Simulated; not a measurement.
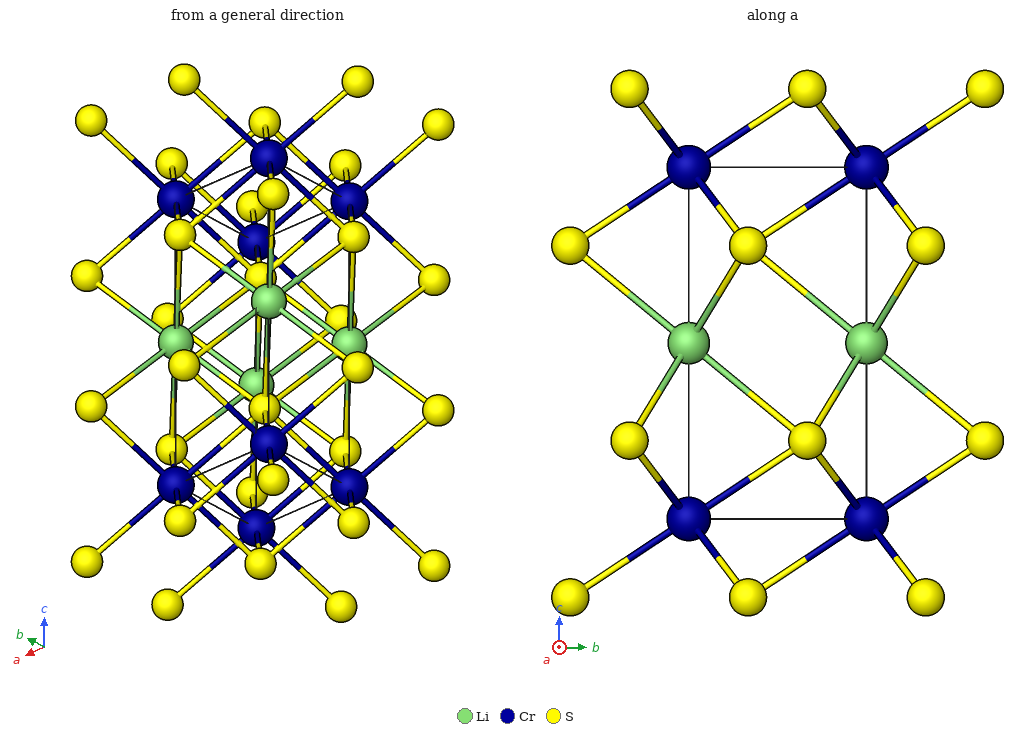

The structure above is drawn in ball-and-stick style and viewed from a general direction and along the a axis. The conventional unit cell is drawn as a box. A few atoms beyond the faces are included.

The lattice constants are a = 3.496 Å, b = 3.496 Å, c = 5.991 Å, α = 90.00°, β = 90.00°, γ = 120.00°.

The composition is LiCrS₂.

> Determine the space group.

P-3m1 (No. 164), with Li on 1b, Cr on 1a and S on 2d.

> To which atoms is each Cr bonded?

Each Cr has six S in an octahedral arrangement at about 2.4 Å.

> What kind of network do the bonds form?

With all bonds counted the structure is a three-dimensional framework. Leaving out the bonds to Li, what remains is CrS2 layers parallel to (001).

It derives from a structure as deposited in the Crystallography Open Database. Earlier steps of the study may have refined or changed the cell and positions. It was run through an electronic-structure code as a DFT input.

The run behind this (4 atoms in its input, 2 SCF iterations) took 42 s of wall time on one thread of Intel Xeon Platinum 8559C (Emerald Rapids). The host was shared, so the time is rough. The program was a development build.
